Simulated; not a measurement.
Rh: geometry relaxation (part 2 of 2)

Continued. System: Rh (slab, 12 atoms in the cell). Method: DFT PBE, scalar-relativistic, plane waves, PAW, no spin polarisation; cutoff 420 eV, 4×4×1 k-mesh, Gaussian smearing of 0.1 eV. The structure derives from an entry of the Crystallography Open Database. The input holds or restrains some coordinates. It belongs to a series of runs on one base structure; here: clean slab, lower planes held.

Geometry of the input (Å; fractional positions):
```
5.4163  0.0000  0.0000
-2.7082  4.6907  0.0000
0.0000  0.0000  20.4224
Rh 0.3333  0.1667  0.3917
Rh 0.3333  0.6667  0.3917
Rh 0.8333  0.1667  0.3917
Rh 0.8333  0.6667  0.3917
Rh 0.6667  0.3333  0.5000
Rh 0.6667  0.8333  0.5000
Rh 0.1667  0.3333  0.5000
Rh 0.1667  0.8333  0.5000
Rh 0.0000  0.5000  0.6083
Rh 0.0000  0.0000  0.6083
Rh 0.5000  0.5000  0.6083
Rh 0.5000  0.0000  0.6083
```

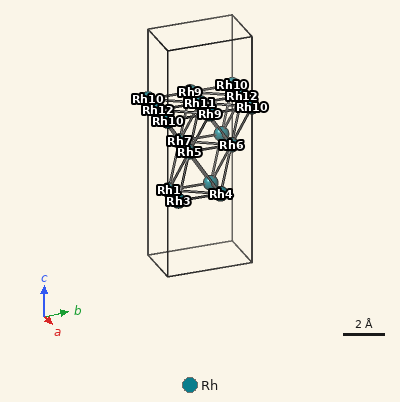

Figure 1. The geometry at step 3 of the log (ball-and-stick view of the cell of the calculation, with the vacuum cut short, seen slightly off an axis; atoms are numbered from 1 in the order of the input).

**Output, continued**
```
  k-point 0: bands = ["-75.2144", "-75.1415", "-75.1415", "-75.1415", "-74.7877", "-74.7826", "-74.7190", "-74.7190", "-74.7190", "-74.7182", "-74.7182", "-74.7182", "-43.3264", "-43.3264", "-43.3264", "-43.2881", "-43.2124", "-43.2124", "-43.2124", "-42.9550", "-42.9550", "-42.9550", "-42.9105", "-42.9105", "-42.9105", "-42.8533", "-42.8533", "-42.8533", "-42.7763", "-42.7763", "-42.5794", "-42.5627", "-42.5627", "-42.5627", "-42.5485", "-42.5485", "-42.5485", "-42.5077", "-42.5077", "-42.5077", "-42.4626", "-42.4611", "-42.4611", "-42.4611", "-42.4371", "-42.4371", "-42.4316", "-42.4316", "-3.4525", "-2.1312", "-2.1312", "-2.1312", "-2.1025", "-1.9405", "-1.8326", "-1.8326", "-1.8326", "-1.6136", "-1.6136", "-1.6136", "-1.1994", "-1.1994", "-1.1994", "-0.0436", "-0.0436", "-0.0436", "0.5484", "0.5484", "0.5484", "0.6993", "0.6993", "0.7733", "0.9731", "0.9731", "0.9869", "0.9869", "0.9869", "1.1669", "1.2946", "1.2946", "1.8911", "1.8911", "1.8911", "2.6310", "2.6310", "2.6310", "2.7127", "2.7127", "2.8760", "2.8760", "2.8760", "3.2739", "3.2739", "3.3976", "3.9215", "3.9215", "3.9215", "3.9436", "3.9436", "3.9436", "4.0777", "4.0777", "4.2454", "4.2454", "4.2454", "4.5624", "4.5624", "4.5624", "4.6433", "4.6433", "4.6433", "4.8259", "5.6454", "5.6454", "5.6454", "7.5473", "7.5473", "7.5473", "7.6938", "7.6938", "7.6938", "8.4962", "8.8750"]
  k-point 1: bands = ["-75.2038", "-75.1523", "-75.1415", "-75.1415", "-74.7777", "-74.7732", "-74.7291", "-74.7277", "-74.7190", "-74.7190", "-74.7181", "-74.7181", "-43.2846", "-43.2846", "-43.2695", "-43.2506", "-43.2081", "-43.1993", "-43.1993", "-42.9647", "-42.9647", "-42.9082", "-42.9082", "-42.8911", "-42.8804", "-42.8669", "-42.8308", "-42.8308", "-42.8130", "-42.7962", "-42.5999", "-42.5999", "-42.5935", "-42.5935", "-42.5576", "-42.5445", "-42.5315", "-42.5179", "-42.5078", "-42.5048", "-42.4969", "-42.4969", "-42.4677", "-42.4653", "-42.4653", "-42.4571", "-42.4557", "-42.4488", "-2.9409", "-1.9180", "-1.7443", "-1.7443", "-1.6885", "-1.6287", "-1.5195", "-1.5195", "-1.4485", "-1.4303", "-1.3409", "-1.3409", "-0.9604", "-0.7409", "-0.7409", "-0.0642", "-0.0642", "0.1294", "0.2379", "0.4547", "0.6858", "0.6935", "0.6935", "0.7115", "0.7810", "0.7810", "1.0551", "1.1017", "1.2193", "1.2277", "1.3167", "1.4932", "1.5515", "1.5515", "1.6826", "2.1639", "2.2253", "2.2253", "2.4220", "2.5661", "2.5661", "2.5785", "2.6017", "2.6190", "2.8994", "2.8994", "3.1349", "3.2289", "3.2962", "3.5123", "3.5123", "3.5901", "3.6582", "3.6582", "3.8650", "3.9113", "3.9683", "3.9683", "4.0329", "4.1021", "4.2746", "4.3505", "4.3505", "4.7362", "4.9949", "6.5289", "6.5395", "6.5395", "7.4274", "7.4274", "7.8560", "8.9204", "9.1653", "9.1653", "9.3774"]
  k-point 2: bands = ["-75.1781", "-75.1781", "-75.1416", "-75.1416", "-74.7534", "-74.7534", "-74.7505", "-74.7505", "-74.7190", "-74.7190", "-74.7181", "-74.7181", "-43.2294", "-43.2294", "-43.2250", "-43.2250", "-43.1864", "-43.1864", "-43.0637", "-43.0637", "-43.0272", "-43.0272", "-42.8576", "-42.8576", "-42.8439", "-42.8439", "-42.7896", "-42.7896", "-42.6982", "-42.6982", "-42.6779", "-42.6779", "-42.6590", "-42.6590", "-42.6465", "-42.6465", "-42.5193", "-42.5193", "-42.5002", "-42.5002", "-42.4903", "-42.4903", "-42.4791", "-42.4791", "-42.4781", "-42.4781", "-42.4674", "-42.4674", "-1.9370", "-1.9370", "-1.3151", "-1.3151", "-1.2677", "-1.2677", "-1.0435", "-1.0435", "-0.8650", "-0.8650", "-0.7507", "-0.7507", "-0.4239", "-0.4239", "-0.3814", "-0.3814", "0.0129", "0.0129", "0.1195", "0.1195", "0.3078", "0.3078", "0.7793", "0.7793", "1.0786", "1.0786", "1.1353", "1.1353", "1.2696", "1.2696", "1.3186", "1.3186", "1.4872", "1.4872", "1.5216", "1.5216", "1.5787", "1.5787", "1.6185", "1.6185", "2.0522", "2.0522", "2.3816", "2.3816", "2.4328", "2.4328", "2.6768", "2.6768", "2.7104", "2.7104", "2.8503", "2.8503", "3.2875", "3.2875", "3.3297", "3.3297", "3.6501", "3.6501", "3.9490", "3.9490", "4.1519", "4.1519", "4.3766", "4.3766", "6.2568", "6.2568", "6.8680", "6.8680", "7.7274", "7.7274", "8.6287", "8.6287", "9.7702", "9.7702", "10.1588"]
  k-point 3: bands = ["-75.1856", "-75.1598", "-75.1598", "-75.1340", "-74.7605", "-74.7572", "-74.7362", "-74.7362", "-74.7344", "-74.7344", "-74.7120", "-74.7113", "-43.2397", "-43.2309", "-43.2068", "-43.2068", "-43.1767", "-43.1674", "-43.1674", "-43.0892", "-42.9977", "-42.9150", "-42.9150", "-42.8577", "-42.8425", "-42.8080", "-42.8003", "-42.8003", "-42.7504", "-42.7504", "-42.7168", "-42.6938", "-42.6362", "-42.6206", "-42.5580", "-42.5580", "-42.5521", "-42.5521", "-42.5288", "-42.4985", "-42.4985", "-42.4931", "-42.4918", "-42.4828", "-42.4710", "-42.4710", "-42.4705", "-42.4620", "-2.0989", "-1.4194", "-1.4194", "-1.2900", "-1.2168", "-1.2168", "-1.0663", "-1.0523", "-1.0523", "-0.8913", "-0.8382", "-0.7308", "-0.6099", "-0.3287", "-0.3287", "-0.3193", "0.0075", "0.0075", "0.1415", "0.2321", "0.4073", "0.4276", "0.4276", "0.4392", "0.8320", "0.9596", "0.9739", "0.9739", "0.9908", "1.2039", "1.2226", "1.2226", "1.4360", "1.4360", "1.5001", "1.6087", "1.7438", "1.8103", "1.8546", "1.8546", "1.9161", "2.3156", "2.3797", "2.4038", "2.4038", "2.5262", "2.6128", "2.6128", "2.7944", "2.9711", "3.1240", "3.2418", "3.2418", "3.6471", "3.7096", "3.7667", "3.7667", "3.7783", "3.8940", "4.0040", "4.0040", "4.0832", "4.4431", "4.4431", "4.9515", "4.9515", "5.9019", "7.5201", "7.5201", "8.0864", "9.4216", "9.7535", "9.9028", "10.0961", "10.0961"]
--- Relaxed structure (4 steps of the walk, 4 accepted, 0 SCFs on fresh bases) ---
  F+E_penalty+E_count = -76828.20527149 eV   max|allowed force component| = 1.271e-2 eV/Å
  atoms:
    - { symbol: Rh, position: [0.3333333333333335, 0.16666666666666669, 0.39172628670000004] }
    - { symbol: Rh, position: [0.3333333333333335, 0.6666666666666669, 0.39172628670000004] }
    - { symbol: Rh, position: [0.8333333333333336, 0.16666666666666669, 0.39172628670000004] }
    - { symbol: Rh, position: [0.8333333333333336, 0.6666666666666667, 0.39172628670000004] }
    - { symbol: Rh, position: [0.6666666666666667, 0.3333333333333334, 0.497091269311657] }
    - { symbol: Rh, position: [0.6666666666666667, 0.8333333333333336, 0.497091269311657] }
    - { symbol: Rh, position: [0.16666666666666669, 0.3333333333333334, 0.497091269311657] }
    - { symbol: Rh, position: [0.16666666666666677, 0.8333333333333336, 0.497091269311657] }
    - { symbol: Rh, position: [2.7755575615628914e-17, 0.5000000000000001, 0.6024288175015474] }
    - { symbol: Rh, position: [-1.6311619697374594e-18, -1.6311619697324406e-18, 0.6024288175015474] }
    - { symbol: Rh, position: [0.5000000000000001, 0.5000000000000001, 0.6024288175015474] }
    - { symbol: Rh, position: [0.5000000000000001, -1.6311619702240672e-18, 0.6024288175015474] }
```

**Trajectory as extended XYZ (Å, eV, eV/Å), 4 frames, from step=1 to step=4**
```
12
Lattice="5.4163 0.0000 0.0000 -2.7082 4.6907 0.0000 0.0000 0.0000 20.4224" Properties=species:S:1:pos:R:3:forces:R:3 step=1 energy=-76828.09684
Rh    1.3541    0.7818    8.0000    0.0000   0.0000   0.4446
Rh    0.0000    3.1271    8.0000    0.0000   0.0000   0.4446
Rh    4.0623    0.7818    8.0000    0.0000   0.0000   0.4446
Rh    2.7082    3.1271    8.0000    0.0000   0.0000   0.4446
Rh    2.7082    1.5636   10.2112    0.0000   0.0000   0.0000
Rh    1.3541    3.9089   10.2112    0.0000   0.0000   0.0000
Rh    0.0000    1.5636   10.2112    0.0000   0.0000   0.0000
Rh   -1.3541    3.9089   10.2112    0.0000   0.0000   0.0000
Rh   -1.3541    2.3453   12.4224    0.0000   0.0000  -0.4445
Rh    0.0000    0.0000   12.4224    0.0000   0.0000  -0.4445
Rh    1.3541    2.3453   12.4224    0.0000   0.0000  -0.4445
Rh    2.7082    0.0000   12.4224    0.0000   0.0000  -0.4445
12
Lattice="5.4163 0.0000 0.0000 -2.7082 4.6907 0.0000 0.0000 0.0000 20.4224" Properties=species:S:1:pos:R:3:forces:R:3 step=2 energy=-76828.15436
Rh    1.3541    0.7818    8.0000    0.0000   0.0000  -0.3439
Rh    0.0000    3.1271    8.0000    0.0000   0.0000  -0.3439
Rh    4.0623    0.7818    8.0000    0.0000   0.0000  -0.3439
Rh    2.7082    3.1271    8.0000    0.0000   0.0000  -0.3439
Rh    2.7082    1.5636   10.1167    0.0000   0.0000  -0.0162
Rh    1.3541    3.9089   10.1167    0.0000   0.0000  -0.0162
Rh    0.0000    1.5636   10.1167    0.0000   0.0000  -0.0162
Rh   -1.3541    3.9089   10.1167    0.0000   0.0000  -0.0162
Rh   -1.3541    2.3453   12.2312    0.0000   0.0000   0.3603
Rh    0.0000    0.0000   12.2312    0.0000   0.0000   0.3603
Rh    1.3541    2.3453   12.2312    0.0000   0.0000   0.3603
Rh    2.7082    0.0000   12.2312    0.0000   0.0000   0.3603
12
Lattice="5.4163 0.0000 0.0000 -2.7082 4.6907 0.0000 0.0000 0.0000 20.4224" Properties=species:S:1:pos:R:3:forces:R:3 step=3 energy=-76828.20527
Rh    1.3541    0.7818    8.0000    0.0000   0.0000  -0.0092
Rh    0.0000    3.1271    8.0000    0.0000   0.0000  -0.0092
Rh    4.0623    0.7818    8.0000    0.0000   0.0000  -0.0092
Rh    2.7082    3.1271    8.0000    0.0000   0.0000  -0.0092
Rh    2.7082    1.5636   10.1518    0.0000   0.0000  -0.0039
Rh    1.3541    3.9089   10.1518    0.0000   0.0000  -0.0039
Rh    0.0000    1.5636   10.1518    0.0000   0.0000  -0.0039
Rh   -1.3541    3.9089   10.1518    0.0000   0.0000  -0.0039
Rh   -1.3541    2.3453   12.3031    0.0000   0.0000   0.0124
Rh    0.0000    0.0000   12.3031    0.0000   0.0000   0.0124
Rh    1.3541    2.3453   12.3031    0.0000   0.0000   0.0124
Rh    2.7082    0.0000   12.3031    0.0000   0.0000   0.0124
12
Lattice="5.4163 0.0000 0.0000 -2.7082 4.6907 0.0000 0.0000 0.0000 20.4224" Properties=species:S:1:pos:R:3:forces:R:3 step=4 energy=-76828.20527
Rh    1.3541    0.7818    8.0000    0.0000   0.0000  -0.0089
Rh    0.0000    3.1271    8.0000    0.0000   0.0000  -0.0089
Rh    4.0623    0.7818    8.0000    0.0000   0.0000  -0.0089
Rh    2.7082    3.1271    8.0000    0.0000   0.0000  -0.0089
Rh    2.7082    1.5636   10.1518    0.0000   0.0000  -0.0037
Rh    1.3541    3.9089   10.1518    0.0000   0.0000  -0.0037
Rh    0.0000    1.5636   10.1518    0.0000   0.0000  -0.0037
Rh   -1.3541    3.9089   10.1518    0.0000   0.0000  -0.0037
Rh   -1.3541    2.3453   12.3031    0.0000   0.0000   0.0127
Rh    0.0000    0.0000   12.3031    0.0000   0.0000   0.0127
Rh    1.3541    2.3453   12.3031    0.0000   0.0000   0.0127
Rh    2.7082    0.0000   12.3031    0.0000   0.0000   0.0127
```

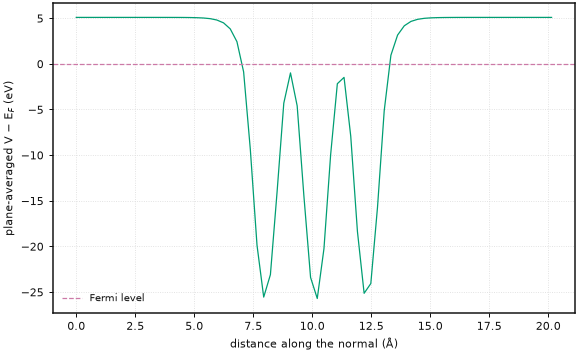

Figure 2. Plane average of the electrostatic potential energy of an electron across the cell, from the Fermi level. The vacuum level lies 5.09 eV above the Fermi level.

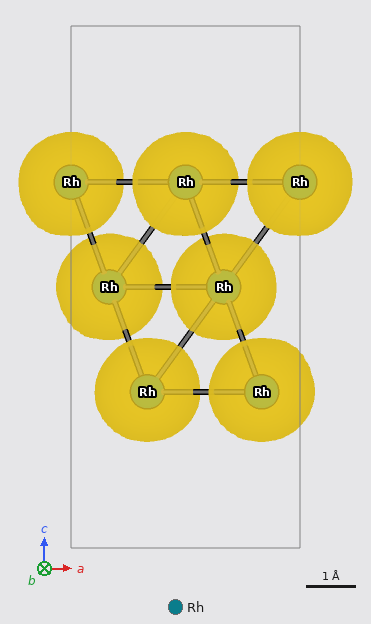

Figure 3. Isosurface of the valence electron density at 0.5 e/Å³ (yellow), seen along the b axis. Sticks mark near contacts. At this value the density breaks into separate islands; it holds about 85 % of the electrons treated as valence (semicore included). It is pinched off along the Rh–Rh (2.66 Å) and Rh–Rh (2.71 Å) contacts. On the grid the lowest density along these lines, outside the cores, is 0.39 e/Å³ (Rh–Rh, 2.66 Å) and 0.36 e/Å³ (Rh–Rh, 2.71 Å). The plotted fields are those of the smooth pseudo-waves, so they aren't physical inside the PAW spheres.

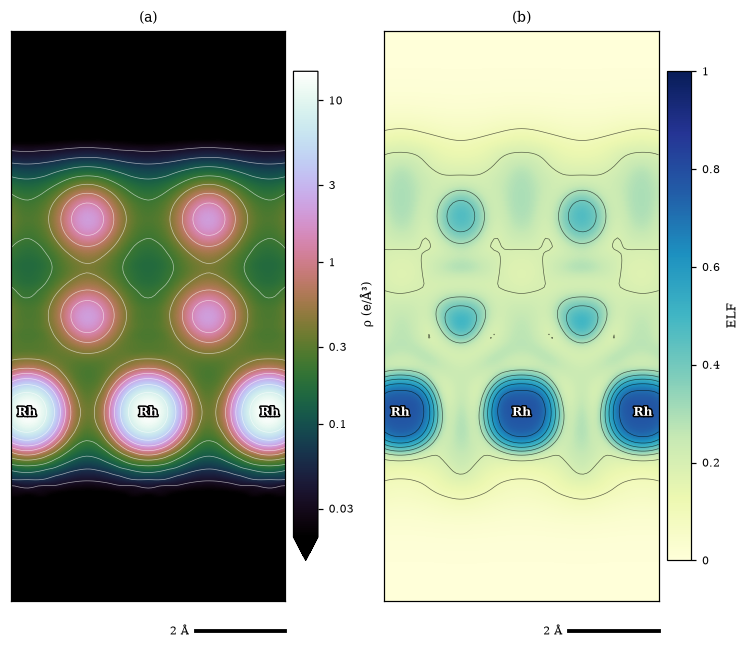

Figure 4. (a) valence charge density (pseudo); (b) electron localisation function on the (100) plane of the calculation cell, a cut from vacuum to vacuum. The section cuts through Rh sites. Rh–Rh (2.71 Å): the density is about 0.36 e/Å³ at the midpoint; the ELF is about 0.25 at the midpoint (no shared electron pair). The density dies away to nearly zero in the vacuum. The strong features right at Rh lie inside the PAW spheres (semicore, d or f shells) and say nothing about bonding.

**Results in brief**

```json
{"quantity": "outcome", "value": "converged under the restraints of the input"}
{"quantity": "electrons treated", "value": "204"}
{"quantity": "free energy", "value": "−76828.2053 eV"}
{"quantity": "work function, top face", "value": "5.09 eV"}
{"quantity": "work function, bottom face", "value": "5.09 eV"}
{"quantity": "Fermi energy", "value": "3.686 eV"}
{"quantity": "gap on the k-point mesh", "value": "none (metallic)"}
{"quantity": "final volume", "value": "518.86 Å³"}
{"quantity": "work function (upper face)", "value": "5.09 eV"}
{"quantity": "largest force (length of the vector) at the end, held atoms and coordinates included", "value": "0.013 eV/Å"}
{"quantity": "hardware", "value": "4 threads of Arm Neoverse V2, 24 GiB of memory available, shared host"}
{"quantity": "wall time", "value": "27 s (CPU time 82 s)"}
{"quantity": "peak memory", "value": "1.2 GiB"}
```
